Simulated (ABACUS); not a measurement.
Band-structure run, with input and output: PtSe$_{2}$ (part 2 of 2)

PtSe$_{2}$ (P-3m1, 3 atoms in the cell); Kohn-Sham DFT of a periodic cell, PBE, spin-orbit coupling, PseudoDojo NC FR 0.4 PBE stringent, no spin polarisation (ABACUS 3.10.1); cutoff 1428.6 eV, fermi-dirac of 0.05 eV. The structure derives from an entry of the Crystallography Open Database. It belongs to a series of runs on one base structure; here: bands on the converged density.

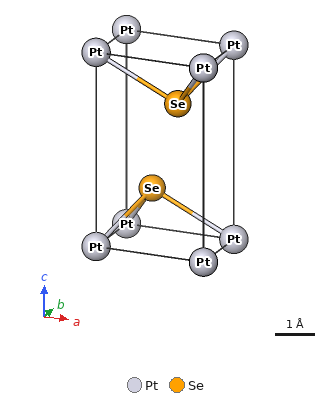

Fig. 1: The structure (ball-and-stick view of the cell of the calculation, seen slightly off an axis).

**Log, continued**
```
      73        18.8617    1.94679e-40
      74        18.8617    1.94679e-40
      75        21.5115    1.87573e-63
      76        21.5115    1.87573e-63
      77        22.1688    3.66742e-69
      78        22.1688    3.66742e-69
      79        26.0608        0.00000
      80        26.0608        0.00000
      81        26.4839        0.00000
      82        26.4839        0.00000
      83        26.8463        0.00000
      84        26.8463        0.00000
      85        27.0004        0.00000
      86        27.0004        0.00000
      87        27.4009        0.00000
      88        27.4009        0.00000
      89        27.9283        0.00000
      90        27.9283        0.00000
      91        28.4026        0.00000
      92        28.4026        0.00000

 3/93 kpoint (Cartesian) = 0.026853 0.015503 0.0000 (1870 pws)
       1       -194.520      0.0107527
       2       -194.520      0.0107527
       3       -194.520      0.0107527
       4       -194.520      0.0107527
       5       -137.975      0.0107527
       6       -137.975      0.0107527
       7       -137.974      0.0107527
       8       -137.974      0.0107527
       9       -132.123      0.0107527
      10       -132.123      0.0107527
      11       -132.122      0.0107527
      12       -132.122      0.0107527
      13       -132.098      0.0107527
      14       -132.098      0.0107527
      15       -132.098      0.0107527
      16       -132.098      0.0107527
      17       -85.1859      0.0107527
      18       -85.1859      0.0107527
      19       -49.2914      0.0107527
      20       -49.2914      0.0107527
      21       -35.2809      0.0107527
      22       -35.2809      0.0107527
      23       -35.2076      0.0107527
      24       -35.2076      0.0107527
      25       -34.7618      0.0107527
      26       -34.7618      0.0107527
      27       -34.7448      0.0107527
      28       -34.7448      0.0107527
      29       -34.7297      0.0107527
      30       -34.7297      0.0107527
      31       -34.7199      0.0107527
      32       -34.7199      0.0107527
      33       -33.8747      0.0107527
      34       -33.8747      0.0107527
      35       -33.8717      0.0107527
      36       -33.8717      0.0107527
      37       -33.8500      0.0107527
      38       -33.8500      0.0107527
      39       -33.8412      0.0107527
      40       -33.8412      0.0107527
      41       -33.8336      0.0107527
      42       -33.8336      0.0107527
      43       -33.8324      0.0107527
      44       -33.8324      0.0107527
      45       -1.22856      0.0107527
      46       -1.22856      0.0107527
      47        1.42957      0.0107527
      48        1.42957      0.0107527
      49        7.29989      0.0107527
      50        7.29989      0.0107527
      51        7.70464      0.0107527
      52        7.70464      0.0107527
      53        8.03997      0.0107527
      54        8.03997      0.0107527
      55        10.0798      0.0107527
      56        10.0798      0.0107527
      57        10.3769      0.0107527
      58        10.3769      0.0107527
      59        11.7037      0.0107527
      60        11.7037      0.0107527
      61        12.8099      0.0107527
      62        12.8099      0.0107527
      63        13.3218      0.0107527
      64        13.3218      0.0107527
      65        14.5203     0.00516907
      66        14.5203     0.00516907
      67        15.6826    7.99492e-13
      68        15.6826    7.99492e-13
      69        15.9294    5.73713e-15
      70        15.9294    5.73713e-15
      71        19.0307    6.62455e-42
      72        19.0307    6.62455e-42
      73        19.3273    1.75845e-44
      74        19.3273    1.75845e-44
      75        21.4149    1.29624e-62
      76        21.4149    1.29624e-62
      77        22.3317    1.41002e-70
      78        22.3317    1.41002e-70
      79        25.1644        0.00000
      80        25.1644        0.00000
      81        25.6680        0.00000
      82        25.6680        0.00000
      83        26.0352        0.00000
      84        26.0352        0.00000
      85        27.0856        0.00000
      86        27.0856        0.00000
      87        27.4584        0.00000
      88        27.4584        0.00000
      89        28.1786        0.00000
      90        28.1786        0.00000
      91        29.2384        0.00000
      92        29.2384        0.00000

 4/93 kpoint (Cartesian) = 0.040279 0.023255 0.0000 (1862 pws)
       1       -194.520      0.0107527
       2       -194.520      0.0107527
       3       -194.520      0.0107527
       4       -194.520      0.0107527
       5       -137.975      0.0107527
       6       -137.975      0.0107527
       7       -137.974      0.0107527
       8       -137.974      0.0107527
       9       -132.123      0.0107527
      10       -132.123      0.0107527
      11       -132.122      0.0107527
      12       -132.122      0.0107527
      13       -132.098      0.0107527
      14       -132.098      0.0107527
      15       -132.098      0.0107527
      16       -132.098      0.0107527
      17       -85.1859      0.0107527
      18       -85.1859      0.0107527
      19       -49.2936      0.0107527
      20       -49.2936      0.0107527
      21       -35.2818      0.0107527
      22       -35.2818      0.0107527
      23       -35.2080      0.0107527
      24       -35.2080      0.0107527
      25       -34.7610      0.0107527
      26       -34.7610      0.0107527
      27       -34.7472      0.0107527
      28       -34.7472      0.0107527
      29       -34.7285      0.0107527
      30       -34.7285      0.0107527
      31       -34.7205      0.0107527
      32       -34.7205      0.0107527
      33       -33.8745      0.0107527
      34       -33.8745      0.0107527
      35       -33.8718      0.0107527
      36       -33.8718      0.0107527
      37       -33.8497      0.0107527
      38       -33.8497      0.0107527
      39       -33.8420      0.0107527
      40       -33.8420      0.0107527
      41       -33.8332      0.0107527
      42       -33.8332      0.0107527
      43       -33.8324      0.0107527
      44       -33.8324      0.0107527
      45       -1.09105      0.0107527
      46       -1.09105      0.0107527
      47        1.36870      0.0107527
      48        1.36870      0.0107527
      49        7.45193      0.0107527
      50        7.45193      0.0107527
      51        7.80006      0.0107527
      52        7.80006      0.0107527
      53        8.13596      0.0107527
      54        8.13596      0.0107527
      55        9.89463      0.0107527
      56        9.89463      0.0107527
      57        10.2649      0.0107527
      58        10.2649      0.0107527
      59        11.4012      0.0107527
      60        11.4012      0.0107527
      61        12.6189      0.0107527
      62        12.6189      0.0107527
      63        13.1378      0.0107527
      64        13.1378      0.0107527
      65        14.1271      0.0107482
      66        14.1271      0.0107482
      67        15.6857    7.50924e-13
      68        15.6857    7.50924e-13
      69        15.9886    1.75510e-15
      70        15.9886    1.75510e-15
      71        19.5062    4.90902e-46
      72        19.5062    4.90902e-46
      73        19.8677    3.55656e-49
      74        19.8677    3.55656e-49
      75        21.4193    1.18623e-62
      76        21.4193    1.18623e-62
      77        22.6601    1.98077e-73
      78        22.6601    1.98077e-73
      79        24.3540    3.83407e-88
      80        24.3540    3.83407e-88
      81        24.9882        0.00000
      82        24.9882        0.00000
      83        25.2585        0.00000
      84        25.2585        0.00000
      85        27.2179        0.00000
      86        27.2179        0.00000
      87        27.5583        0.00000
      88        27.5583        0.00000
      89        28.2858        0.00000
      90        28.2858        0.00000
      91        30.2066        0.00000
      92        30.2066        0.00000

 5/93 kpoint (Cartesian) = 0.053706 0.031007 0.0000 (1852 pws)
       1       -194.520      0.0107527
       2       -194.520      0.0107527
       3       -194.520      0.0107527
       4       -194.520      0.0107527
       5       -137.975      0.0107527
       6       -137.975      0.0107527
       7       -137.974      0.0107527
       8       -137.974      0.0107527
       9       -132.123      0.0107527
      10       -132.123      0.0107527
      11       -132.122      0.0107527
      12       -132.122      0.0107527
      13       -132.098      0.0107527
      14       -132.098      0.0107527
      15       -132.098      0.0107527
      16       -132.098      0.0107527
      17       -85.1859      0.0107527
      18       -85.1859      0.0107527
      19       -49.2974      0.0107527
      20       -49.2974      0.0107527
      21       -35.2830      0.0107527
      22       -35.2830      0.0107527
      23       -35.2085      0.0107527
      24       -35.2085      0.0107527
      25       -34.7601      0.0107527
      26       -34.7601      0.0107527
      27       -34.7496      0.0107527
      28       -34.7496      0.0107527
      29       -34.7275      0.0107527
      30       -34.7275      0.0107527
      31       -34.7211      0.0107527
      32       -34.7211      0.0107527
      33       -33.8743      0.0107527
      34       -33.8743      0.0107527
      35       -33.8719      0.0107527
      36       -33.8719      0.0107527
      37       -33.8493      0.0107527
      38       -33.8493      0.0107527
      39       -33.8429      0.0107527
      40       -33.8429      0.0107527
      41       -33.8329      0.0107527
      42       -33.8329      0.0107527
      43       -33.8323      0.0107527
      44       -33.8323      0.0107527
      45      -0.906160      0.0107527
      46      -0.906160      0.0107527
      47        1.29018      0.0107527
      48        1.29018      0.0107527
      49        7.63618      0.0107527
      50        7.63618      0.0107527
      51        7.93748      0.0107527
      52        7.93748      0.0107527
      53        8.26390      0.0107527
      54        8.26390      0.0107527
      55        9.56125      0.0107527
      56        9.56125      0.0107527
      57        10.1720      0.0107527
      58        10.1720      0.0107527
      59        11.1161      0.0107527
      60        11.1161      0.0107527
      61        12.4281      0.0107527
      62        12.4281      0.0107527
      63        12.9077      0.0107527
      64        12.9077      0.0107527
      65        13.6661      0.0107527
      66        13.6661      0.0107527
      67        15.7263    3.33635e-13
      68        15.7263    3.33635e-13
      69        16.0900    2.31222e-16
      70        16.0900    2.31222e-16
      71        19.5595    1.69235e-46
      72        19.5595    1.69235e-46
      73        20.4298    4.66300e-54
      74        20.4298    4.66300e-54
      75        21.8708    1.42029e-66
      76        21.8708    1.42029e-66
      77        22.9286    9.20978e-76
      78        22.9286    9.20978e-76
      79        23.6911    2.19790e-82
      80        23.6911    2.19790e-82
      81        24.5103    1.68220e-89
      82        24.5103    1.68220e-89
      83        24.7911        0.00000
      84        24.7911        0.00000
      85        27.2892        0.00000
      86        27.2892        0.00000
      87        27.7210        0.00000
      88        27.7210        0.00000
      89        28.4188        0.00000
      90        28.4188        0.00000
      91        31.1594        0.00000
      92        31.1594        0.00000

 6/93 kpoint (Cartesian) = 0.067132 0.038759 0.0000 (1852 pws)
       1       -194.520      0.0107527
       2       -194.520      0.0107527
       3       -194.520      0.0107527
       4       -194.520      0.0107527
       5       -137.974      0.0107527
       6       -137.974      0.0107527
       7       -137.973      0.0107527
       8       -137.973      0.0107527
       9       -132.122      0.0107527
      10       -132.122      0.0107527
      11       -132.122      0.0107527
      12       -132.122      0.0107527
      13       -132.098      0.0107527
      14       -132.098      0.0107527
      15       -132.098      0.0107527
      16       -132.098      0.0107527
      17       -85.1859      0.0107527
      18       -85.1859      0.0107527
      19       -49.3026      0.0107527
      20       -49.3026      0.0107527
      21       -35.2845      0.0107527
      22       -35.2845      0.0107527
      23       -35.2093      0.0107527
      24       -35.2093      0.0107527
      25       -34.7592      0.0107527
      26       -34.7592      0.0107527
      27       -34.7518      0.0107527
      28       -34.7518      0.0107527
      29       -34.7271      0.0107527
      30       -34.7271      0.0107527
      31       -34.7214      0.0107527
      32       -34.7214      0.0107527
      33       -33.8741      0.0107527
      34       -33.8741      0.0107527
      35       -33.8719      0.0107527
      36       -33.8719      0.0107527
      37       -33.8488      0.0107527
      38       -33.8488      0.0107527
      39       -33.8440      0.0107527
      40       -33.8440      0.0107527
      41       -33.8328      0.0107527
      42       -33.8328      0.0107527
      43       -33.8321      0.0107527
      44       -33.8321      0.0107527
      45      -0.682163      0.0107527
      46      -0.682163      0.0107527
      47        1.19851      0.0107527
      48        1.19851      0.0107527
      49        7.79763      0.0107527
      50        7.79763      0.0107527
      51        8.13213      0.0107527
      52        8.13213      0.0107527
      53        8.40764      0.0107527
      54        8.40764      0.0107527
      55        9.13922      0.0107527
      56        9.13922      0.0107527
      57        10.1238      0.0107527
      58        10.1238      0.0107527
      59        10.9200      0.0107527
      60        10.9200      0.0107527
      61        12.2043      0.0107527
      62        12.2043      0.0107527
      63        12.6335      0.0107527
      64        12.6335      0.0107527
      65        13.2112      0.0107527
      66        13.2112      0.0107527
      67        15.7152    4.15972e-13
      68        15.7152    4.15972e-13
      69        16.2254    1.54163e-17
      70        16.2254    1.54163e-17
      71        19.3549    1.01231e-44
      72        19.3549    1.01231e-44
      73        20.9396    1.74069e-58
      74        20.9396    1.74069e-58
      75        22.4034    3.36104e-71
      76        22.4034    3.36104e-71
      77        22.8890    2.03483e-75
      78        22.8890    2.03483e-75
      79        23.2586    1.25392e-78
      80        23.2586    1.25392e-78
      81        24.3141    8.51769e-88
      82        24.3141    8.51769e-88
      83        24.9988        0.00000
      84        24.9988        0.00000
      85        27.3155        0.00000
      86        27.3155        0.00000
      87        27.9501        0.00000
      88        27.9501        0.00000
      89        28.5862        0.00000
      90        28.5862        0.00000
      91        32.0388        0.00000
      92        32.0388        0.00000

[... levels at 87 further k points ...]

 --------------------------------------------
 !FINAL_ETOT_IS -21963.43874032936 eV
 --------------------------------------------

 Output bands in file: OUT.PtSe2/BANDS_1.dat
```

**Standard output**
```
ABACUS v3.10.1

               Atomic-orbital Based Ab-initio Computation at UStc

%%%%%%%%%%%%%%%%%%%%%%%%%%%%%%%%%%%%%%%%%%%%%%%%%%%%%%%%%%%%%%%%%%%%%%%%%%%%%%%%%%%%%%%%%%%%%%%%%%%%%%%%%
 Warning: the number of valence electrons in pseudopotential > 10 for Pt: [Xe] 4f14 5d9 6s1
 Warning: the number of valence electrons in pseudopotential > 6 for Se: [Ar] 3d10 4s2 4p4
 Pseudopotentials with additional electrons can yield (more) accurate outcomes, but may be less efficient.
 If you're confident that your chosen pseudopotential is appropriate, you can safely ignore this warning.
%%%%%%%%%%%%%%%%%%%%%%%%%%%%%%%%%%%%%%%%%%%%%%%%%%%%%%%%%%%%%%%%%%%%%%%%%%%%%%%%%%%%%%%%%%%%%%%%%%%%%%%%%

 UNIFORM GRID DIM        : 45 * 45 * 64
 UNIFORM GRID DIM(BIG)   : 9 * 9 * 16
 ---------------------------------------------------------
 ---------------------------------------------------------
 SPIN    KPOINTS         PROCESSORS  THREADS     NBASE
 4       93              4           4           140
 ---------------------------------------------------------
 Use Systematically Improvable Atomic bases
 ---------------------------------------------------------
 ELEMENT ORBITALS        NBASE       NATOM       XC
 Pt      3s2p2d1f-7au    26          1
 Se      3s3p2d-7au      22          2
 ---------------------------------------------------------
 Initial plane wave basis and FFT box
 ---------------------------------------------------------
 -------------------------------------------
 NONSELF-CONSISTENT :
 -------------------------------------------
 START CHARGE      : file
 ITER     TMAGX      TMAGY      TMAGZ       AMAG        ETOT/eV          EDIFF/eV         DRHO
 GE1      7.03e-14  -7.11e-14   3.44e-13   1.32e-12  -2.19634387e+04   0.00000000e+00   0.0000e+00
```

This output came from the following input.

**The input**
```
INPUT_PARAMETERS
suffix              PtSe2
calculation         nscf
basis_type          lcao
pseudo_dir          ./
orbital_dir         ./
symmetry            -1
dft_functional      pbe
ecutwfc             105.0
pseudo_rcut         10
nspin               4
nbands              92
ks_solver           genelpa
smearing_method     fd
smearing_sigma      0.00367493
scf_thr             1e-07
scf_nmax            100
mixing_type         broyden
mixing_beta         0.4
noncolin            0
lspinorb            1
init_chg            file
out_band            1
```

**File STRU**
```
ATOMIC_SPECIES
Pt 195.0840 Pt.upf
Se 78.9710 Se.upf

NUMERICAL_ORBITAL
Pt_confined-atom_7au_3s2p2d1f.orb
Se_confined-atom_7au_3s3p2d.orb

LATTICE_CONSTANT
1.8897261246

LATTICE_VECTORS
3.7240000000 0.0000000000 0.0000000000
-1.8620000000 3.2250786037 0.0000000000
0.0000000000 0.0000000000 5.0620000000

ATOMIC_POSITIONS
Direct

Pt
0.0
1
0.0000000000 0.0000000000 0.0000000000 1 1 1

Se
0.0
2
0.6666666667 0.3333333333 0.7500000000 1 1 1
0.3333333333 0.6666666667 0.2500000000 1 1 1
```

**File KPT**
```
K_POINTS
12
Line
0.00000000 0.00000000 0.00000000 10 // G
0.50000000 0.00000000 0.00000000 10 // M
0.33333333 0.33333333 0.00000000 10 // K
0.00000000 0.00000000 0.00000000 10 // G
0.00000000 0.00000000 0.50000000 10 // A
0.50000000 0.00000000 0.50000000 10 // L
0.33333333 0.33333333 0.50000000 10 // H
0.00000000 0.00000000 0.50000000 1 // A
0.50000000 0.00000000 0.50000000 10 // L
0.50000000 0.00000000 0.00000000 1 // M
0.33333333 0.33333333 0.00000000 10 // K
0.33333333 0.33333333 0.50000000 1 // H
```

Launch command:
```bash
OMP_NUM_THREADS=1 mpirun -np 4 abacus > log
```

**Key numbers**

```tsv
quantity	value
outcome	converged
space group (tolerance 0.01 Å)	P-3m1 (164)
electrons treated	66
Fermi energy of the self-consistent step	14.626 eV
hardware	4 threads of AMD EPYC (Zen 3), 16 GiB of memory available, shared host
```

Points of doubt noted for this run: home made orbitals.
